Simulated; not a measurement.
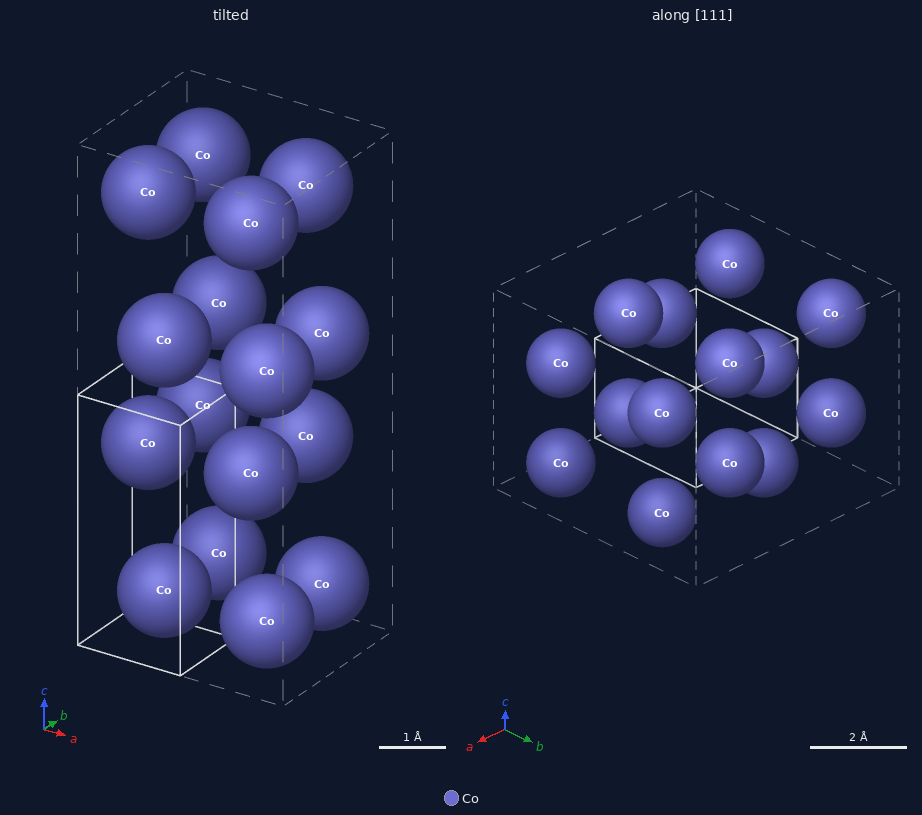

A spheres-only rendering, viewed slightly off an axis and along [111]. Shown are 2×2×2 repeats of the conventional unit cell, one of them outlined in solid lines. Cell: a = 2.453 Å, b = 2.453 Å, c = 3.966 Å, α = 90.00°, β = 90.00°, γ = 120.00°.

Description:

The element is cobalt. The lattice is primitive hexagonal and the space group P6_3/mmc (No. 194). The prototype is hexagonal close-packed (Mg type). The cell holds two atoms. Each Co atom is coordinated by twelve Co in an anticuboctahedral arrangement at about 2.4 Å.

The cell started as a structure listed in the Materials Project. The geometry comes from a coarse first relaxation with DFT PBEsol, scalar-relativistic, plane waves, PAW.

Run time: the PBEsol cell relaxation behind this (2 atoms in its input) needed 11 s (wall time) on one thread (processor not recorded). The program was a development build.
